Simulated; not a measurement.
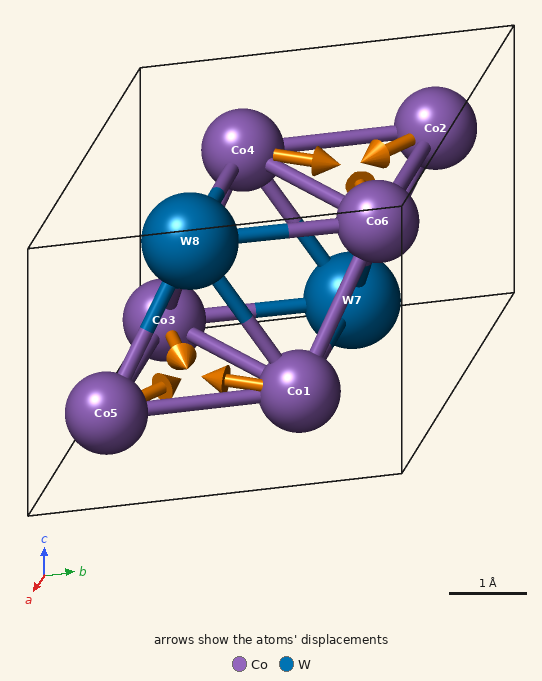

One vibrational mode of solid Co₃W at the zone centre. Displacements are drawn as orange arrows; their common scale and sign are arbitrary. Style: ball-and-stick. Shown: the cell of the calculation, from a free direction.

These are results of DFT PBEsol, scalar-relativistic, plane waves, PAW, not measurements. Set-up: plane-wave cutoff 420 eV; k-point mesh 12 × 12 × 10; occupations gaussian; smearing width 0.2 eV; collinear spin.

The frequencies depend somewhat on the k-mesh and the smearing.

**What mode is this, and where does it lie in the spectrum?**

This is the A₁g mode at 302 cm⁻¹, optical level 13 of 14, counted from below, Raman-active by symmetry. The W atoms stay at rest; atoms of one kind move against one another, with no net shift of their sublattice.

The PBEsol phonon run behind this took 17 min of wall time on 4 threads of Intel Xeon Platinum 8488C (Sapphire Rapids), with a peak memory of 7.6 GiB. The host was shared, and the program was a development build.
